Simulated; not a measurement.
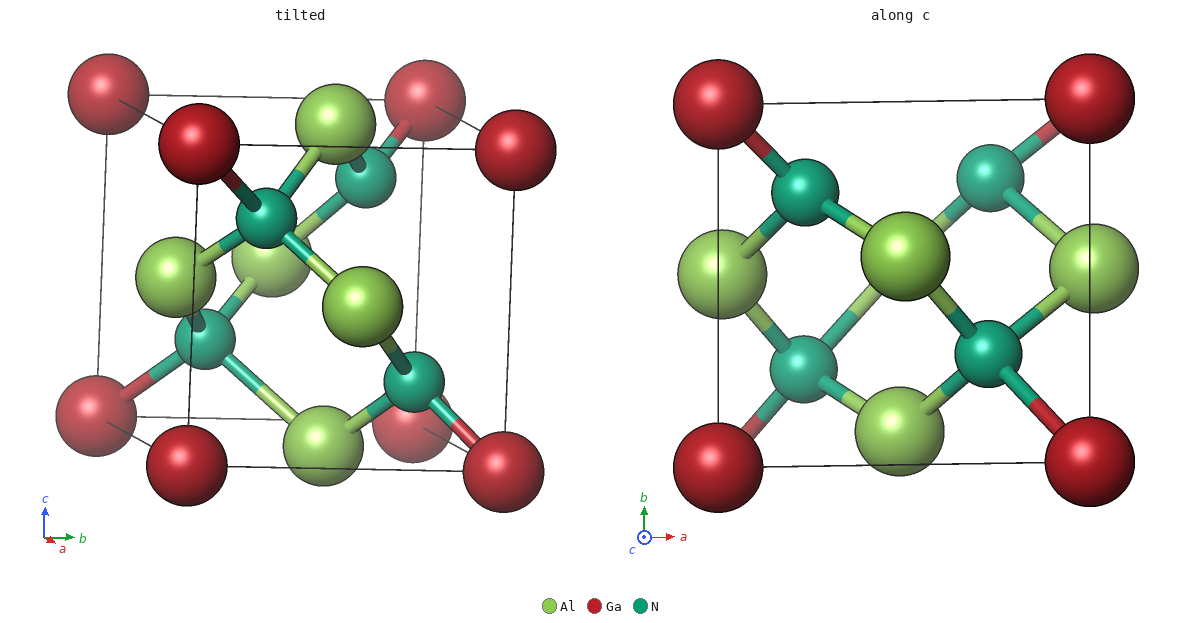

View slightly off an axis and along the c axis, drawn as a ball-and-stick model. The wireframe shows the unit cell. Cell: a = 4.451 Å, b = 4.315 Å, c = 4.406 Å, α = 93.32°, β = 82.17°, γ = 89.57°.

Give a description of the structure.

Formula: Al₃GaN₄. Symmetry: P1 (translations only). With Z = 1, the cell contains 3 Al, 1 Ga, 4 N.

Provenance: a structure listed in the Materials Project. The cell was then strained or its atoms displaced on purpose. The program was used for an electronic-structure calculation on it.

At this level of theory the run's own cell isn't at rest (compressed, at 20 GPa and force components up to 7.0 eV/Å), so its distances can differ from those at equilibrium, the more so the softer the solid.

Run time: the PBEsol single point behind this (8 atoms in its input) took 18 s of wall time on 2 threads of Intel Xeon Platinum 8375C (Ice Lake), with a peak memory of 0.53 GiB. The host was shared with other jobs. The program was a development build.
